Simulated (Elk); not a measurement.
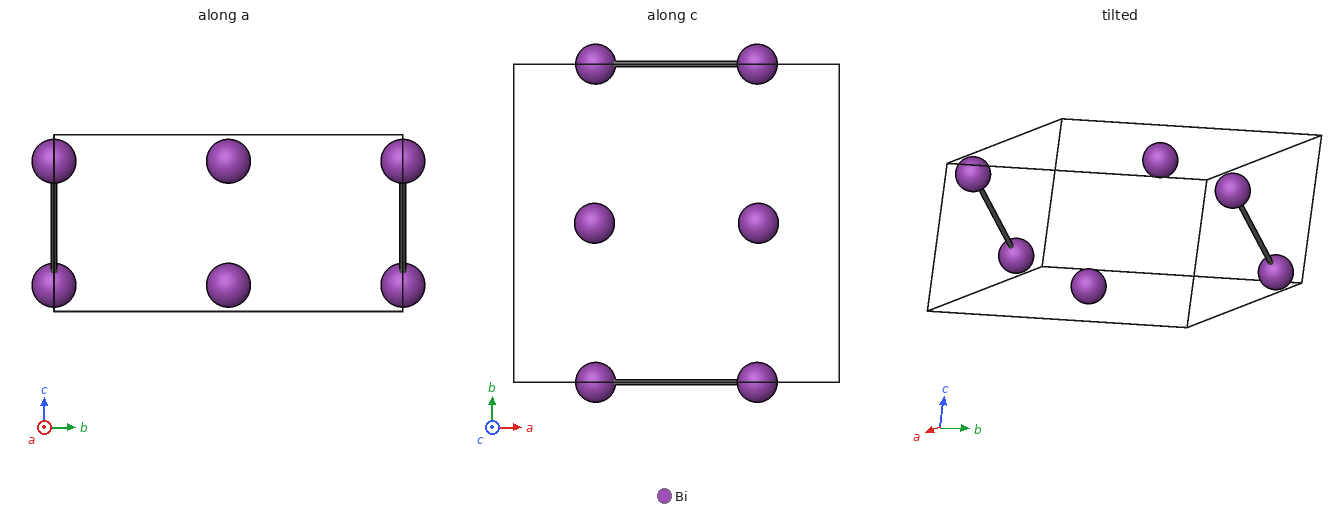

Structure drawing (ball-and-stick), viewed along the a axis, along the c axis and slightly off an axis. The conventional unit cell is drawn as a box.

The element is bismuth. The lattice is base-centred monoclinic and the space group C2/m (No. 12). The cell holds four atoms. About every Bi there are six Bi. The bonds build a three-dimensional framework.

Starting structure: a measured structure from the Crystallography Open Database. Earlier steps of the study may have refined or changed the cell and positions. It went into a calculation with Elk.

Cost: the Elk run behind this (2 atoms in its input) took 2.5 min on one thread (processor not recorded). Command: `OMP_NUM_THREADS=1 elk`.
